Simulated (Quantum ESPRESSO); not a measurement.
**Relaxation of cell and atoms, with input and output: CrN (part 2 of 2)**

CrN (P-6m2, 2 atoms in the cell); Kohn-Sham DFT of a periodic cell, PBEsol, GBRV 1.5 PBEsol, spin-polarised (Quantum ESPRESSO 7.5); cutoff 612.26 eV, 11×11×10 k-mesh, fermi-dirac of 0.05 eV, collinear spins. The structure derives from a Materials Project entry.

Geometry of the input (Å; fractional positions):
```
2.6718  0.0000  0.0000
-1.3359  2.3138  0.0000
0.0000  0.0000  2.5789
Cr 0.6667  0.3333  0.5000
N  0.3333  0.6667  0.0000
```

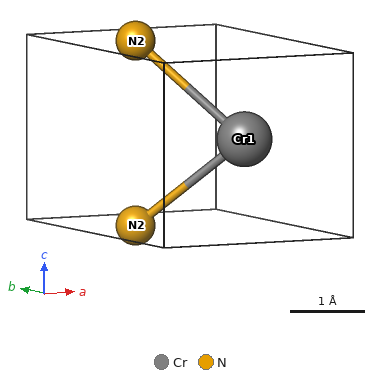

*The structure (ball-and-stick view of the cell of the calculation, seen at an oblique angle; atoms are numbered from 1 in the order of the input). An atom can appear more than once, as a periodic image.*

Log, continued
```
     total magnetization       =     0.97 Bohr mag/cell
     absolute magnetization    =     1.45 Bohr mag/cell

     iteration #  3     ecut=    45.00 Ry     beta= 0.30
     Davidson diagonalization with overlap
     ethr =  2.43E-03,  avg # of iterations =  1.0

     negative rho (up, down):  0.000E+00 1.464E-03

     total energy              =    -195.56045372 Ry
     estimated scf accuracy    <       0.06841604 Ry

     total magnetization       =     0.93 Bohr mag/cell
     absolute magnetization    =     1.21 Bohr mag/cell

     iteration #  4     ecut=    45.00 Ry     beta= 0.30
     Davidson diagonalization with overlap
     ethr =  3.60E-04,  avg # of iterations =  2.3

     negative rho (up, down):  0.000E+00 1.409E-03

     total energy              =    -195.57029738 Ry
     estimated scf accuracy    <       0.04720616 Ry

     total magnetization       =     0.77 Bohr mag/cell
     absolute magnetization    =     1.07 Bohr mag/cell

     iteration #  5     ecut=    45.00 Ry     beta= 0.30
     Davidson diagonalization with overlap
     ethr =  2.48E-04,  avg # of iterations =  1.2

     negative rho (up, down):  0.000E+00 1.393E-03

     total energy              =    -195.58096611 Ry
     estimated scf accuracy    <       0.01564920 Ry

     total magnetization       =     0.67 Bohr mag/cell
     absolute magnetization    =     0.89 Bohr mag/cell

     iteration #  6     ecut=    45.00 Ry     beta= 0.30
     Davidson diagonalization with overlap
     ethr =  8.24E-05,  avg # of iterations =  1.3

     negative rho (up, down):  0.000E+00 1.642E-03

     total energy              =    -195.58337354 Ry
     estimated scf accuracy    <       0.00737490 Ry

     total magnetization       =     0.42 Bohr mag/cell
     absolute magnetization    =     0.61 Bohr mag/cell

     iteration #  7     ecut=    45.00 Ry     beta= 0.30
     Davidson diagonalization with overlap
     ethr =  3.88E-05,  avg # of iterations =  1.1

     negative rho (up, down):  1.689E-04 1.017E-03

     total energy              =    -195.58289248 Ry
     estimated scf accuracy    <       0.01699943 Ry

     total magnetization       =     0.59 Bohr mag/cell
     absolute magnetization    =     0.86 Bohr mag/cell

     iteration #  8     ecut=    45.00 Ry     beta= 0.30
     Davidson diagonalization with overlap
     ethr =  3.88E-05,  avg # of iterations =  1.2

     negative rho (up, down):  2.506E-04 9.382E-04

     total energy              =    -195.58874352 Ry
     estimated scf accuracy    <       0.00113714 Ry

     total magnetization       =     0.29 Bohr mag/cell
     absolute magnetization    =     0.41 Bohr mag/cell

     iteration #  9     ecut=    45.00 Ry     beta= 0.30
     Davidson diagonalization with overlap
     ethr =  5.98E-06,  avg # of iterations =  1.3

     negative rho (up, down):  2.422E-04 9.465E-04

     total energy              =    -195.58890013 Ry
     estimated scf accuracy    <       0.00043162 Ry

     total magnetization       =     0.25 Bohr mag/cell
     absolute magnetization    =     0.35 Bohr mag/cell

     iteration # 10     ecut=    45.00 Ry     beta= 0.30
     Davidson diagonalization with overlap
     ethr =  2.27E-06,  avg # of iterations =  1.2

     negative rho (up, down):  5.356E-04 6.630E-04

     total energy              =    -195.58797819 Ry
     estimated scf accuracy    <       0.00074468 Ry

     total magnetization       =     0.25 Bohr mag/cell
     absolute magnetization    =     0.35 Bohr mag/cell

[... 41 further cycles ...]
     iteration #  4     ecut=    45.00 Ry     beta= 0.30
     Davidson diagonalization with overlap
     ethr =  1.87E-04,  avg # of iterations =  2.1

     negative rho (up, down):  6.538E-04 6.538E-04

     total energy              =    -195.58481308 Ry
     estimated scf accuracy    <       0.01781889 Ry

     total magnetization       =     0.00 Bohr mag/cell
     absolute magnetization    =     0.00 Bohr mag/cell

     iteration #  5     ecut=    45.00 Ry     beta= 0.30
     Davidson diagonalization with overlap
     ethr =  9.38E-05,  avg # of iterations =  1.4

     negative rho (up, down):  6.155E-04 6.155E-04

     total energy              =    -195.58851994 Ry
     estimated scf accuracy    <       0.00807031 Ry

     total magnetization       =     0.00 Bohr mag/cell
     absolute magnetization    =     0.00 Bohr mag/cell

     iteration #  6     ecut=    45.00 Ry     beta= 0.30
     Davidson diagonalization with overlap
     ethr =  4.25E-05,  avg # of iterations =  1.2

     negative rho (up, down):  6.112E-04 6.112E-04

     total energy              =    -195.59002489 Ry
     estimated scf accuracy    <       0.00044536 Ry

     total magnetization       =     0.00 Bohr mag/cell
     absolute magnetization    =     0.00 Bohr mag/cell

     iteration #  7     ecut=    45.00 Ry     beta= 0.30
     Davidson diagonalization with overlap
     ethr =  2.34E-06,  avg # of iterations =  2.0

     negative rho (up, down):  6.090E-04 6.090E-04

     total energy              =    -195.59006260 Ry
     estimated scf accuracy    <       0.00001636 Ry

     total magnetization       =     0.00 Bohr mag/cell
     absolute magnetization    =     0.00 Bohr mag/cell

     iteration #  8     ecut=    45.00 Ry     beta= 0.30
     Davidson diagonalization with overlap
     ethr =  8.61E-08,  avg # of iterations =  1.2

     negative rho (up, down):  6.079E-04 6.079E-04

     total energy              =    -195.59006396 Ry
     estimated scf accuracy    <       0.00000084 Ry

     total magnetization       =     0.00 Bohr mag/cell
     absolute magnetization    =     0.00 Bohr mag/cell

     iteration #  9     ecut=    45.00 Ry     beta= 0.30
     Davidson diagonalization with overlap
     ethr =  4.40E-09,  avg # of iterations =  1.7

     negative rho (up, down):  6.080E-04 6.080E-04

     total energy              =    -195.59006410 Ry
     estimated scf accuracy    <          3.3E-09 Ry

     total magnetization       =     0.00 Bohr mag/cell
     absolute magnetization    =     0.00 Bohr mag/cell

     iteration # 10     ecut=    45.00 Ry     beta= 0.30
     Davidson diagonalization with overlap
     ethr =  1.74E-11,  avg # of iterations =  2.6

     negative rho (up, down):  6.080E-04 6.080E-04

     total energy              =    -195.59006410 Ry
     estimated scf accuracy    <          1.4E-09 Ry

     total magnetization       =     0.00 Bohr mag/cell
     absolute magnetization    =     0.00 Bohr mag/cell

     iteration # 11     ecut=    45.00 Ry     beta= 0.30
     Davidson diagonalization with overlap
     ethr =  7.42E-12,  avg # of iterations =  1.0

     negative rho (up, down):  6.080E-04 6.080E-04

     total energy              =    -195.59006411 Ry
     estimated scf accuracy    <          7.3E-11 Ry

     total magnetization       =     0.00 Bohr mag/cell
     absolute magnetization    =     0.00 Bohr mag/cell

     iteration # 12     ecut=    45.00 Ry     beta= 0.30
     Davidson diagonalization with overlap
     ethr =  3.84E-13,  avg # of iterations =  1.8

     negative rho (up, down):  6.080E-04 6.080E-04

     total energy              =    -195.59006411 Ry
     estimated scf accuracy    <          4.8E-12 Ry

     total magnetization       =     0.00 Bohr mag/cell
     absolute magnetization    =     0.00 Bohr mag/cell

     iteration # 13     ecut=    45.00 Ry     beta= 0.30
     Davidson diagonalization with overlap
     ethr =  1.00E-13,  avg # of iterations =  1.0

     negative rho (up, down):  6.080E-04 6.080E-04

     Magnetic moment per site  (integrated on atomic sphere of radius R)
     atom   1 (R=0.193)  charge= 11.0052  magn=  0.0000
     atom   2 (R=0.193)  charge=  4.3519  magn= -0.0000

     End of self-consistent calculation

     Number of k-points >= 100: set verbosity='high' to print the bands.

     the Fermi energy is    20.1140 ev

!    total energy              =    -195.59006411 Ry
     estimated scf accuracy    <          6.0E-14 Ry
     smearing contrib. (-TS)   =      -0.00083030 Ry
     internal energy E=F+TS    =    -195.58923380 Ry

     The total energy is F=E-TS. E is the sum of the following terms:
     one-electron contribution =     -52.03104114 Ry
     hartree contribution      =      38.94937820 Ry
     xc contribution           =     -27.67856306 Ry
     ewald contribution        =    -154.82900780 Ry

     total magnetization       =     0.00 Bohr mag/cell
     absolute magnetization    =     0.00 Bohr mag/cell

     convergence has been achieved in  13 iterations

     negative rho (up, down):  6.080E-04 6.080E-04

     Forces acting on atoms (cartesian axes, Ry/au):

     atom    1 type  1   force =     0.00000000    0.00000000    0.00000000
     atom    2 type  2   force =     0.00000000    0.00000000    0.00000000

     Total force =     0.000000     Total SCF correction =     0.000000

     Computing stress (Cartesian axis) and pressure

     negative rho (up, down):  6.080E-04 6.080E-04
          total   stress  (Ry/bohr**3)                   (kbar)     P=        0.25
   0.00000180   0.00000000  -0.00000000            0.26        0.00       -0.00
   0.00000000   0.00000180   0.00000000            0.00        0.26        0.00
   0.00000000   0.00000000   0.00000147            0.00        0.00        0.22

=------------------------------------------------------------------------------=
   JOB DONE.
=------------------------------------------------------------------------------=
```

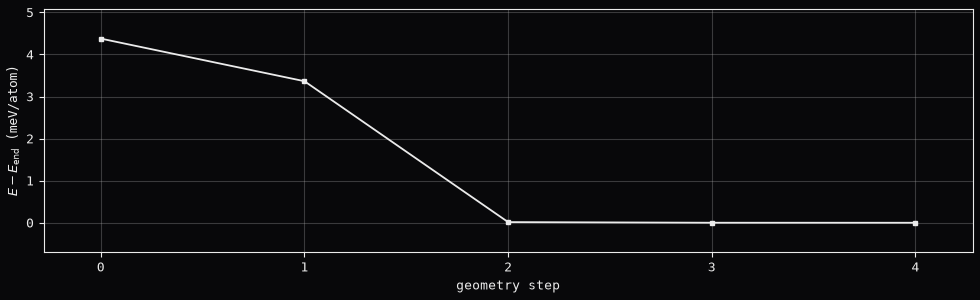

*Progress of the relaxation, step by step (steps are counted from 0).*

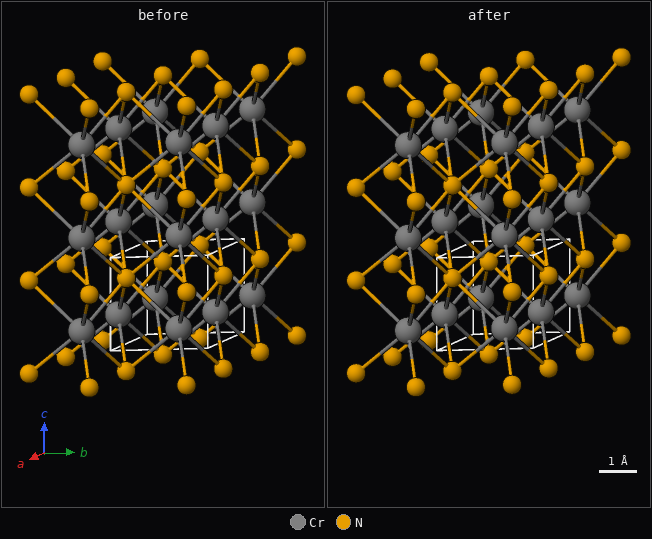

*Before (left) and after (right) the relaxation, at one scale (ball-and-stick view of the cell of the calculation, repeated 3 × 2 × 3, with bonded neighbours outside it, seen slightly off an axis).*

After 4 geometry steps the energy has fallen by 4.4 meV per atom. All forces vanish by symmetry, so only the cell relaxes. The atoms keep their places relative to the cell (all moves are under 0.005 Å). Cell: a = b 2.672 → 2.648 Å (−0.9 %), c 2.579 → 2.570 Å (−0.3 %). Volume −2.1 %. Among the contacts that change: Cr1–N2 2.011 → 1.997 Å. The space group stays P-6m2 (No. 187). (Atoms are counted from 1 in the order of the input.)

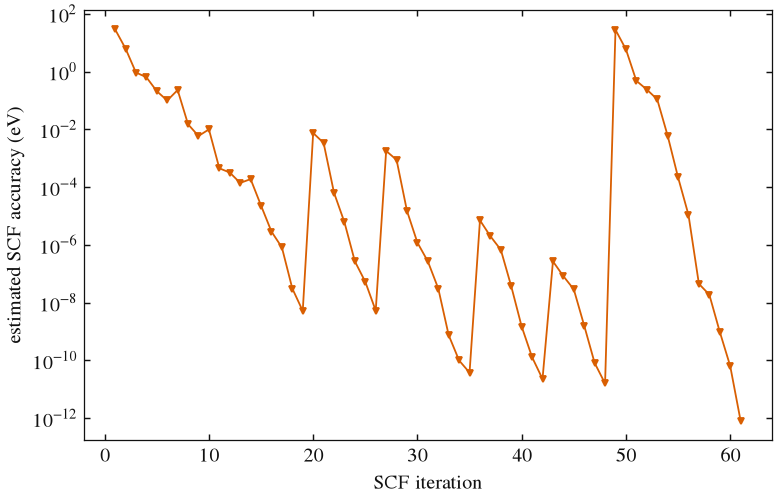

*Convergence of the self-consistent field: estimated SCF accuracy against the iteration.*

The field takes 61 iterations in all.

Timing: the PBEsol cell relaxation behind this (2 atoms in its input) took 81 s of wall time on 2 MPI ranks of Intel Xeon Platinum 8488C (Sapphire Rapids). Launch command: `OMP_NUM_THREADS=1 mpirun -n 2 pw.x -nk 2 -in pw.in > pw.out`. The host was shared, so the time is rough.
